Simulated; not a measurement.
Run report: PtSe$_{2}$, single-point calculation (part 1 of 2)

System: PtSe$_{2}$ (slab, 15 atoms in the cell).
Method: DFT PBEsol, scalar-relativistic, plane waves, PAW, no spin polarisation.

The structure derives from an entry of the Crystallography Open Database. It belongs to a series of runs on one base structure; here: (0 1 1) slab cut from the bulk. Figures and captions count atoms from 1; the log counts them from 0 in places.

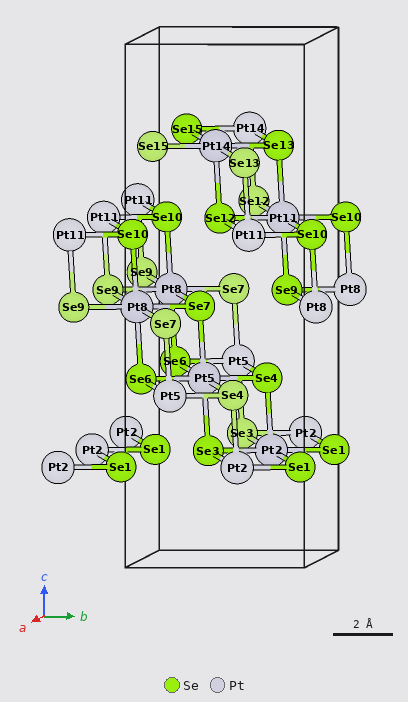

Fig. 1: The structure as given in the input (ball-and-stick view of the cell of the calculation, with the vacuum cut short, seen slightly off an axis; neighbours outside the cell are drawn fainter; atoms are numbered from 1 in the order of the input). An atom can appear more than once, as a periodic image.

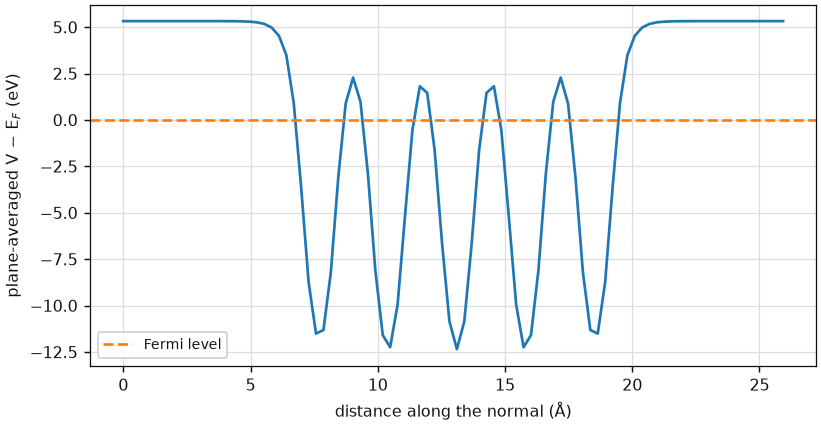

Fig. 2: Plane average of the electrostatic potential energy of an electron across the cell, from the Fermi level. The vacuum level lies 5.32 eV above the Fermi level.

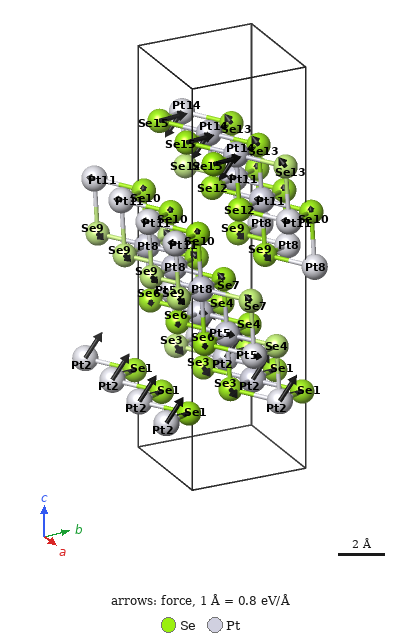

Fig. 3: Forces on the atoms as black arrows (ball-and-stick view of the 2 × 1 repeat of the cell, with the vacuum cut short, seen slightly off an axis; neighbours outside the cell are drawn fainter; atoms are numbered from 1 in the order of the input). The largest act on Pt2, Pt14 (1.10 eV/Å); Se1, Se15 (1.05 eV/Å); Se3, Se13 (0.45 eV/Å); Se7, Se9 (0.34 eV/Å). The geometry is not a stationary point of this energy.

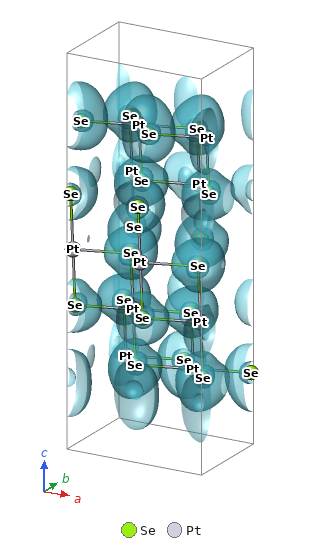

Fig. 4: Isosurface of the electron localisation function at 0.6 (cyan), seen slightly off an axis. Core shells and regions of very low density are left out. Sticks mark near contacts. Along the contacts the grid gives the following. Pt–Se (2.51 Å): the ELF is about 0.45 at the midpoint. The fields are those of the smooth PAW valence density.

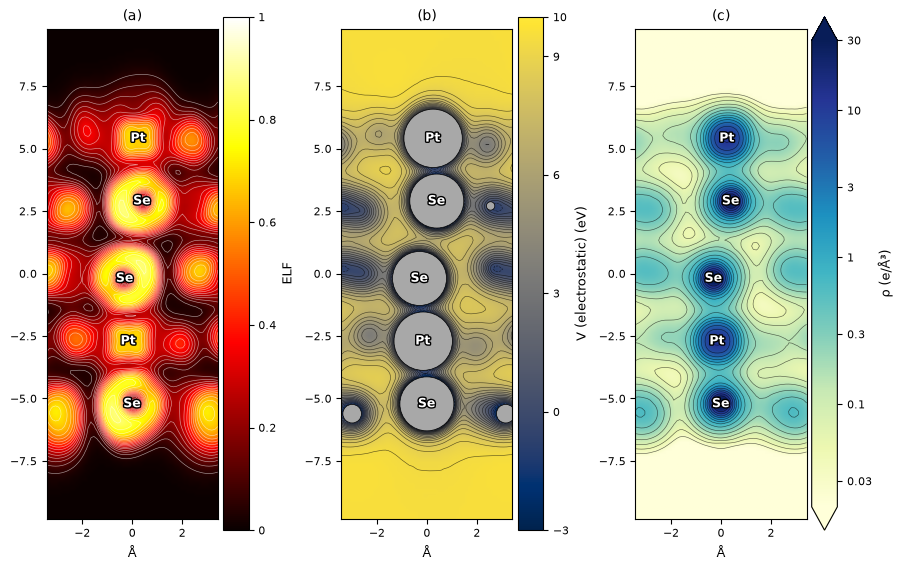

Fig. 5: (a) ELF; (b) electrostatic potential (local pseudopotential plus Hartree) felt by an electron; (c) valence charge density (pseudo) on the (100) plane of the calculation cell, a cut from vacuum to vacuum. Grey discs, where drawn, cover atomic cores. The section cuts through Se and Pt sites. Pt–Se (2.51 Å): ρ is about 0.57 e/Å³ halfway; the ELF is about 0.45 at the midpoint. The density dies away to nearly zero in the vacuum. The strong features right at Pt lie inside the PAW spheres (semicore, d or f shells) and say nothing about bonding.

These pictures come from the run below.

Input
```yaml
crystal:
  lattice:
    - [3.7607248988, 0.0, 0.0]
    - [-1.8803624494, 5.8531253207, 0.0]
    - [0.0, 0.0, 26.2177038779]
  atoms:
    - { symbol: Se, position: [0.9867759813, 0.9735519625, 0.2860662412] }
    - { symbol: Pt, position: [0.3451900919, 0.6903801837, 0.2935657768] }
    - { symbol: Se, position: [0.7036042024, 0.4072084049, 0.3010653124] }
    - { symbol: Se, position: [0.3319660731, 0.6639321463, 0.3892833528] }
    - { symbol: Pt, position: [0.6903801837, 0.3807603674, 0.3967828884] }
    - { symbol: Se, position: [0.0487942943, 0.0975885886, 0.404282424] }
    - { symbol: Se, position: [0.677156165, 0.35431233, 0.4925004644] }
    - { symbol: Pt, position: [0.0355702756, 0.0711405511, 0.5] }
    - { symbol: Se, position: [0.3939843862, 0.7879687723, 0.5074995356] }
    - { symbol: Se, position: [0.0223462568, 0.0446925137, 0.595717576] }
    - { symbol: Pt, position: [0.3807603674, 0.7615207348, 0.6032171116] }
    - { symbol: Se, position: [0.739174478, 0.478348956, 0.6107166472] }
    - { symbol: Se, position: [0.3675363487, 0.7350726974, 0.6989346876] }
    - { symbol: Pt, position: [0.7259504593, 0.4519009186, 0.7064342232] }
    - { symbol: Se, position: [0.0843645699, 0.1687291397, 0.7139337588] }
basis:
  ecutwfc: 420
kpoints:
  mp_grid: { grid: [10, 6, 1] }
hamiltonian:
  xc: pbesol
scf:
  occupations: { method: gaussian, width: 0.1 }
output:
  forces: true
  stress: true
  eigenvalues: true
  write_density: true
  write_potential: true
  elf: true
  volumetric_format: npy
efield:
  axis: 3
  dipole_correction: true
  ramp_width: 0.04
```

Launched with:
```bash
dft run input.yaml --threads 2 --pin off --max-ram 5120MiB --backend cpu --events-out ev --progress --plain --runs-dir out
```

The program's output
```
Warning: crystal.symmetry: narrowed to the stabiliser of the k-point mesh — unitary ops 2 → 1; excluded 1 operation that carries a point of the 10×6×1 mesh (shift [0, 0, 0]) off the mesh (the run samples exactly the mesh kpoints.mp_grid names, as under crystal.symmetry.detect: false, and its converged state has the mesh's symmetry, not the crystal's; ε∞, the Born charges and the force constants of a linear response (`dielectric:` by the response, `phonons.method: dfpt`) are averaged over those of the crystal's operations that the state keeps within a tolerance, where `mesh_tensors`, `unaveraged_element` or `gamma_mean_max_change_ev_ang2` stands beside them; a row that `dielectric.field_direction` solves alone is averaged likewise, with nothing beside; a Γ-centred mesh of equal divisions is mapped onto itself by every operation and keeps the whole group, as does a half-shifted one under kpoints.further_shifts: images)
Engine: dft, x86_64-unknown-linux-gnu
Pseudopotentials: kind: paw
Pseudopotential: Se, paw, valence charge 16, recommended cutoff 420 eV (normal), Se.paw
Pseudopotential: Pt, paw, valence charge 18, recommended cutoff 420 eV (normal), Pt.paw
Functional definition: PBEsol
  exchange = pbesol_x
  correlation = pbesol_c
Crystal: 15 atoms, lattice volume = 577.104 Å³
Basis set: ecut = 420 eV, 11311 PW (Γ), exchange–correlation on 54×90×360 points (8 copies of the dense FFT grid, shifted against one another)
Bands: 150, of which v1, the nominal top of the filled ones, is band 125 counted from 1 (124 counted from 0)
Symmetry: 1 space group operations
k-points: 32 of 60 (time reversal used)
Non-local potential: Se, projectors of the file, l = 0: 2, l = 1: 2, l = 2: 3, l = 3: 1
Non-local potential: Pt, projectors of the file, l = 0: 3, l = 1: 2, l = 2: 2, l = 3: 1
PAW form: soft (Blöchl's): semilocal exchange-correlation on the pseudo side does not see the compensation charge
PAW frozen core: Se, regenerated for the run's functional, and the local potential with it (the file was generated under x = pbe(κ = 0.804, μ = 0.2195149727645171), c = pbe(β = 0.06672455060314922))
PAW frozen core: Pt, regenerated for the run's functional, and the local potential with it (the file was generated under x = pbe(κ = 0.804, μ = 0.2195149727645171), c = pbe(β = 0.06672455060314922))
PAW one-centre angular grid: Se, 590 points (default); XC on 64 Gauss nodes
PAW one-centre angular grid: Pt, 590 points (default); XC on 64 Gauss nodes
Initial density: superposition of atomic densities (neutral atoms: chi_scale 0, normalization atom), corrected by the library's trained network
Initial wavefunctions: pseudopotential atomic-orbital guess
Functional: x = pbesol(κ = 0.804, μ = 0.12345679012345678), c = pbesol(β = 0.046)
```

Cost: the PBEsol single point behind this (15 atoms in its input) took 1.7 min of wall time on 2 threads of Intel Xeon 6975P-C (Granite Rapids), with a peak memory of 2.3 GiB. The host was shared, so the time is rough. The program was a development build.
